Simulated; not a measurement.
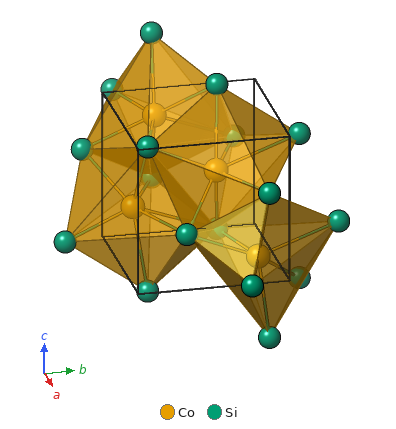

Drawn in the polyhedral manner and seen from a general direction. The frame is the conventional unit cell; atoms at its boundary are shown with their periodic copies. A few atoms beyond the faces are included.

CoSi, space group P2_1 (No. 4), a = 4.43 Å, b = 4.43 Å, c = 4.43 Å, α = 90.00°, β = 90.00°, γ = 90.00°.

All computed values are from the program, DFT PBE, scalar-relativistic, plane waves, PAW. Settings: 420 eV cutoff, Brillouin-zone sampling on a 10×10×10 mesh, Gaussian smearing of 0.15 eV, no spin polarisation (a spin-restricted run, not always the ground state).

**Metal or not?**

No gap: in this calculation bands cross the Fermi level.

**How far is the cell from zero pressure?**

The computed pressure is 2.9 GPa (compressed: it would expand). The stress isn't hydrostatic: its largest component is 5.9 GPa in size.

Its origin is a structure as deposited in the Crystallography Open Database. The cell was then strained or its atoms displaced on purpose. It was run through an electronic-structure code as a DFT input.

At this level of theory the cell isn't at rest (forces up to 1.6 eV/Å), so its distances can differ from those at equilibrium, the more so the softer the solid.

The PBE single point behind this (8 atoms in its input) needed 48 s on 2 threads of Intel Xeon Platinum 8259CL (Skylake/Cascade Lake), with a peak memory of 1.2 GiB. Command: `dft run input.yaml --threads 2 --pin off --max-ram 5120MiB --backend cpu --events-out ev --progress --plain --runs-dir out`. The host was shared with other jobs. The program was a development build.
